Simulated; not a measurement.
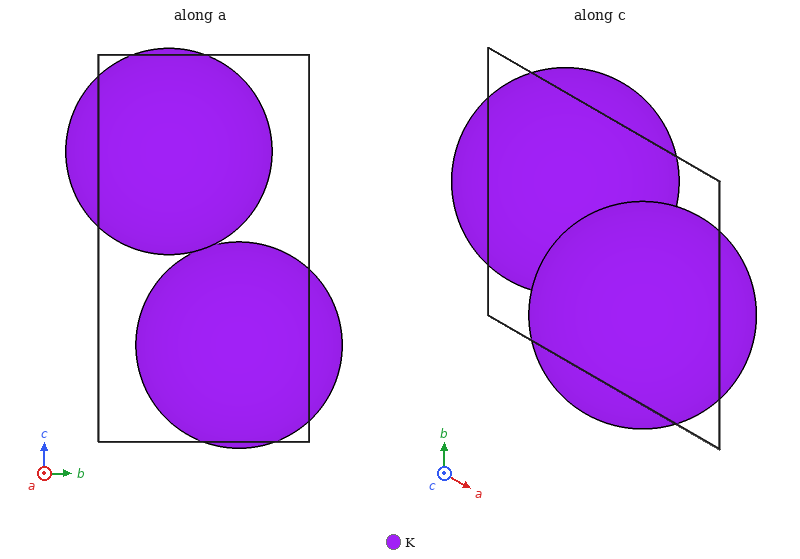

Structure drawing (space-filling), viewed along the a axis and along the c axis. The wireframe shows the simulation cell.

Input for the calculation:
```yaml
crystal:
  lattice:
    - [4.7444894114, 0.0, 0.0]
    - [-2.3722447057, 4.1088483582, 0.0]
    - [0.0, 0.0, 7.5656314882]
  atoms:
    - { symbol: K, position: [0.33333333, 0.66666667, 0.25] }
    - { symbol: K, position: [0.66666667, 0.33333333, 0.75] }
basis:
  ecutwfc: 420
kpoints:
  mp_grid: { grid: [12, 12, 6] }
hamiltonian:
  xc: pbe
scf:
  occupations: { method: gaussian, width: 0.1 }
output:
  forces: true
  stress: true
  eigenvalues: true
```

Electronic-structure method: DFT PBE, scalar-relativistic, plane waves, PAW. Parameters: a cutoff energy of 420 eV, a 12×12×6 sampling of the Brillouin zone, Gaussian smearing of 0.1 eV, no spin polarisation.

### What is the band gap, if any?

A metal: bands cross the Fermi level.

### What pressure does the calculation give for this cell?

The computed pressure is 0.0 GPa, close to zero.

Origin of the cell: a structure listed in the Materials Project. The cell was then strained or its atoms displaced on purpose. The program was used for an electronic-structure calculation on it.

Cost: the PBE single point behind this (2 atoms in its input) took 13 s of wall time on one thread (processor not recorded). The program was a development build.
